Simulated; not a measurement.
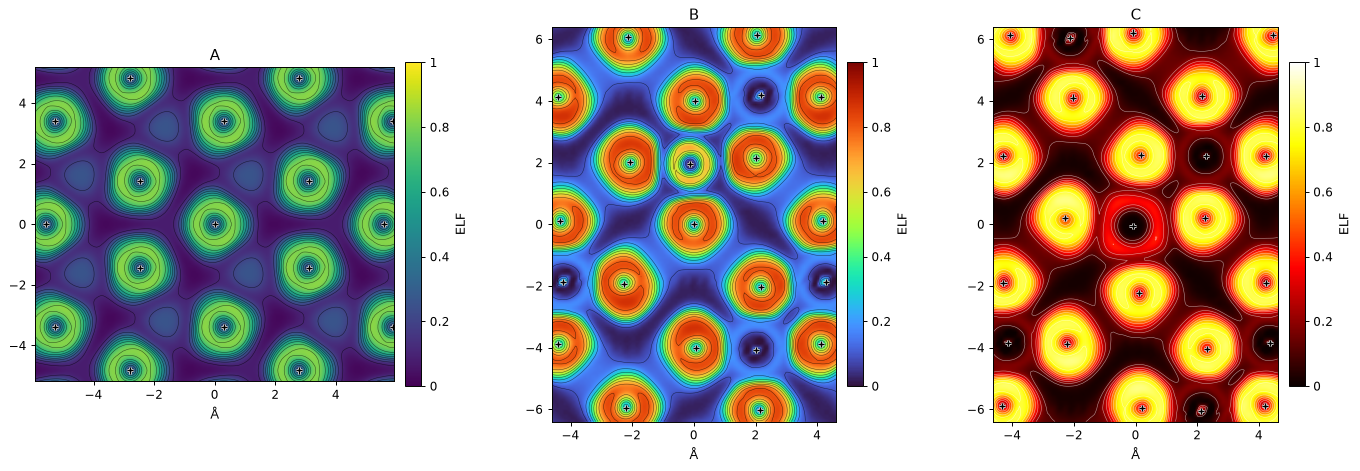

The ELF of 3 systems, each on a plane through atoms (crosses mark nuclei in the plane).

Method: DFT PBE, scalar-relativistic, plane waves, PAW.

System 1: TiGa₁₅O₂₄ (cell with a defect), the (11̄0) plane of the calculation cell. Spin-polarised.

```
CELL_PARAMETERS angstrom
-4.82909 -1.54163 -5.71515
-6.22706 4.62490 -0.00623
1.39797 6.16653 -5.70892
ATOMIC_POSITIONS crystal
Ti 0.64739 0.66713 0.66169
Ga 0.90455 0.41371 0.41193
Ga 0.15145 0.16683 0.16234
Ga 0.40004 0.91681 0.91629
Ga 0.60003 0.08443 0.08737
Ga 0.84893 0.83399 0.83899
Ga 0.10044 0.58232 0.58650
Ga 0.35025 0.33357 0.33676
Ga 0.46262 0.71632 0.32777
Ga 0.71550 0.46568 0.07990
Ga 0.96563 0.21513 0.82974
Ga 0.21145 0.96672 0.57872
Ga 0.78657 0.03650 0.41876
Ga 0.03558 0.78497 0.17045
Ga 0.28176 0.53392 0.92235
Ga 0.53582 0.28178 0.67035
O 0.49998 0.49155 0.75689
O 0.75103 0.24229 0.50624
O 0.00177 0.99214 0.25585
O 0.25005 0.74180 0.00564
O 0.74929 0.25978 0.99263
O 0.99910 0.00775 0.74453
O 0.25040 0.75701 0.49484
O 0.50014 0.50774 0.24382
O 0.41164 0.93649 0.15190
O 0.66015 0.68751 0.90397
O 0.91462 0.43266 0.64955
O 0.16320 0.18499 0.40074
O 0.83669 0.81570 0.59753
O 0.08817 0.56535 0.34868
O 0.33880 0.31478 0.09828
O 0.58865 0.06450 0.84825
O 0.07160 0.60001 0.81759
O 0.32393 0.34911 0.56842
O 0.57316 0.09922 0.31883
O 0.82239 0.85015 0.06961
O 0.17794 0.15162 0.93103
O 0.42488 0.89903 0.68260
O 0.67573 0.64813 0.43214
O 0.92866 0.40092 0.18056
```

System 2: In₂O₃, the (111) plane of the calculation cell. Space group R-3c; a structure from a database of computed crystals, not necessarily the ambient phase.

```
In O
1.0
    -5.57524   -3.21886    4.91903
     5.57524   -3.21886    4.91903
     0.00000    6.43773    4.91903
In O
16 24
Direct
  0.64280 0.64280 0.64280
  0.14280 0.14280 0.64280
  0.14280 0.64280 0.14280
  0.64280 0.14280 0.14280
  0.85720 0.85720 0.85720
  0.35720 0.35720 0.85720
  0.35720 0.85720 0.35720
  0.85720 0.35720 0.35720
  0.35720 0.35720 0.35720
  0.85720 0.85720 0.35720
  0.85720 0.35720 0.85720
  0.35720 0.85720 0.85720
  0.14280 0.14280 0.14280
  0.64280 0.64280 0.14280
  0.64280 0.14280 0.64280
  0.14280 0.64280 0.64280
  0.60172 0.25000 0.39828
  0.10172 0.75000 0.39828
  0.10172 0.25000 0.89828
  0.60172 0.75000 0.89828
  0.25000 0.39828 0.60172
  0.75000 0.89828 0.60172
  0.75000 0.39828 0.10172
  0.25000 0.89828 0.10172
  0.39828 0.60172 0.25000
  0.89828 0.10172 0.25000
  0.89828 0.60172 0.75000
  0.39828 0.10172 0.75000
  0.39828 0.75000 0.60172
  0.89828 0.25000 0.60172
  0.89828 0.75000 0.10172
  0.39828 0.25000 0.10172
  0.60172 0.39828 0.75000
  0.10172 0.89828 0.75000
  0.10172 0.39828 0.25000
  0.60172 0.89828 0.25000
  0.75000 0.60172 0.39828
  0.25000 0.10172 0.39828
  0.25000 0.60172 0.89828
  0.75000 0.10172 0.89828
```

System 3: Ga₁₅PbO₂₄ (cell with a defect), the (11̄0) plane of the calculation cell. The program warned that a starting moment wasn't kept; spin-polarised, but the moments vanished.

Question: Match each panel to its system.

Answer: Panel A is system 2, In₂O₃: the plane holds O. Panel B is system 1, TiGa₁₅O₂₄: the plane holds Ti, Ga and O. Ti–O (1.96 Å): the ELF peaks at about 0.85 in the valence shell of O, 0.6 Å from its nucleus, and is about 0.20 at the midpoint; no localised pair shows between them. Panel C is system 3, Ga₁₅PbO₂₄: the plane holds Pb, Ga and O. Pb–O (2.21 Å): the ELF peaks at about 0.80 in the valence shell of O, 0.6 Å from its nucleus, and drops to about 0.20 between the two atoms.

Wall time of the runs with 40 atoms in the input: PBE single point, 4.8 s; PBE relaxation (2 runs), 3.1 to 3.2 min each. They ran on 8 threads of Arm Neoverse V1. Launch command: `dft run input.yaml --threads 8 --pin off --max-ram 16384MiB --backend cpu --events-out ev --progress --plain --runs-dir out`. This isn't a like-for-like benchmark. The hosts were shared with other jobs. The program was a development build.
